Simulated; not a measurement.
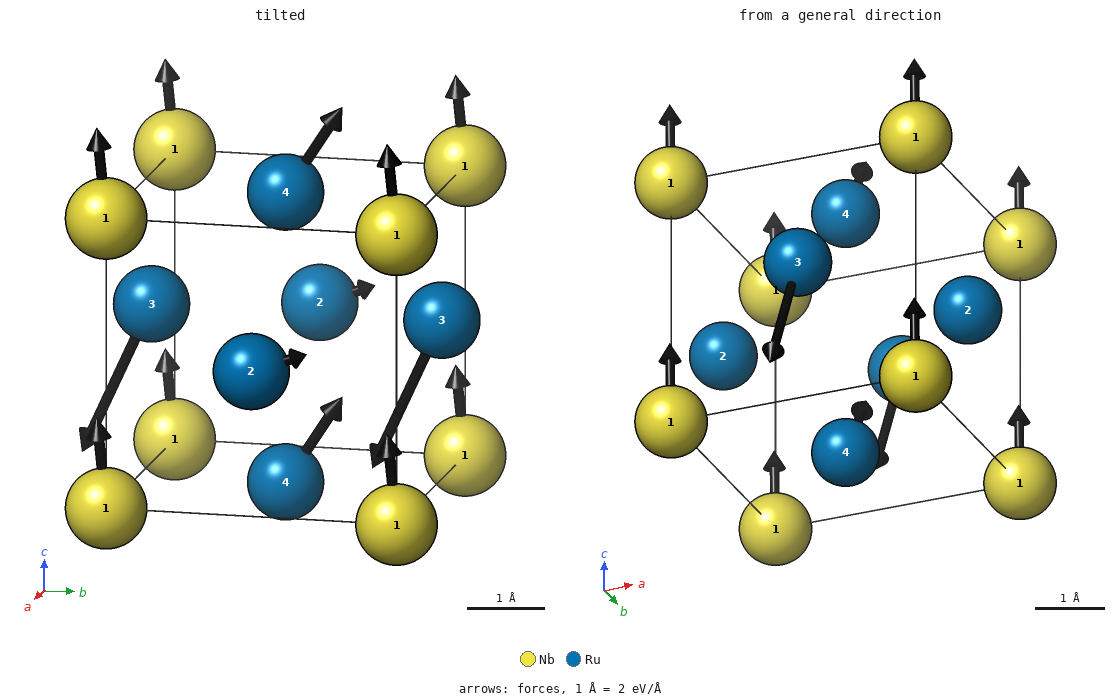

The image is a spheres-only drawing of a crystal, viewed slightly off an axis and from a general direction. The parallelepiped is the simulation cell. The arrows are the computed forces on the atoms.

System: NbRu₃. Level of theory and settings: DFT PBEsol, scalar-relativistic, plane waves, PAW, a kinetic-energy cutoff of 420 eV, a 10×10×10 sampling of the Brillouin zone, Gaussian smearing of 0.1 eV, no spin polarisation.

Q: Is the structure at a minimum of the energy?

A: No. The atoms still feel forces of up to about 3.6 eV/Å, far above a usual threshold of 0.01 to 0.03 eV/Å.

Q: Where does the largest force act?

A: Ru3, about 3.6 eV/Å.

It goes back to a structure as deposited in the Crystallography Open Database. The cell was then strained or its atoms displaced on purpose. A calculation with the program used it as input.

Run time: the PBEsol single point behind this (4 atoms in its input) took 52 s of wall time on one thread (processor not recorded). The program was a development build.
